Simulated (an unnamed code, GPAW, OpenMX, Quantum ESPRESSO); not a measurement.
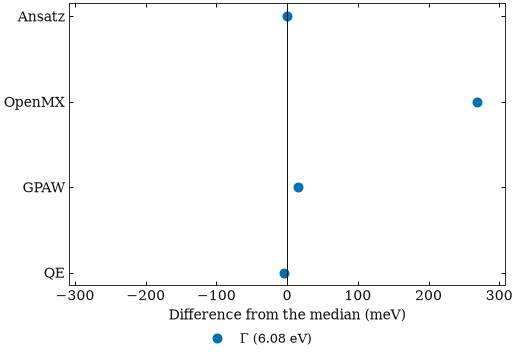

Lowest conduction level at Γ, counted from the valence-band top at Γ, for Al$_{2}$O$_{3}$, space group P1 (No. 1), 10 atoms in the cell, atoms moved at random, drawn with an rms of 0.05 Å; a = 5.13 Å, b = 5.13 Å, c = 5.13 Å, α = 55.29°, β = 55.29°, γ = 55.29°. Four programs ran PBE (no spin polarisation, no spin-orbit coupling) on the same cell and 7×7×7 k mesh. The plot shows each result less the median of the plane-wave runs, which the legend gives. The cell is at 8 GPa in the unnamed code.

**How well do the programs agree?**

The plane-wave programs (unnamed code, GPAW and Quantum ESPRESSO) agree within 20 meV at this point. OpenMX departs by +268 meV (at Γ).

```
         program         kind  valence electrons  Γ (eV)
Quantum ESPRESSO  plane waves                 48   6.079
            GPAW  plane waves                 48   6.099
          OpenMX  local basis                 48   6.352
         unnamed  plane waves                 48   6.084
```

Settings. SSSP 1.3 efficiency PBE, 748 eV cutoff, Fermi-Dirac smearing of 0.05 eV (Quantum ESPRESSO 7.5). GPAW PAW data sets (gpaw-data 1.2.1), 800 eV cutoff, Fermi-Dirac smearing of 0.05 eV (GPAW). OpenMX 2013 PBE set, Al7.0-s2p2d1, O6.0-s2p2d1, grid cutoff 400 Ry, Fermi-Dirac smearing of 0.05 eV (OpenMX). Unnamed-code PAW, 420 eV cutoff, Fermi-Dirac smearing of 0.05 eV (unnamed code).

LDA, GGA and most meta-GGA functionals understate gaps. OpenMX: the basis of atomic orbitals isn't converged, which shifts gaps and empty levels.

Wall times with 10 atoms in the input: PBE single point in the unnamed code, 18 s on 4 threads, on Arm Neoverse V1 or Intel Xeon at 2.7 GHz. The times give a sense of scale. The hosts were shared, so the times are rough. The unnamed code was a development build.
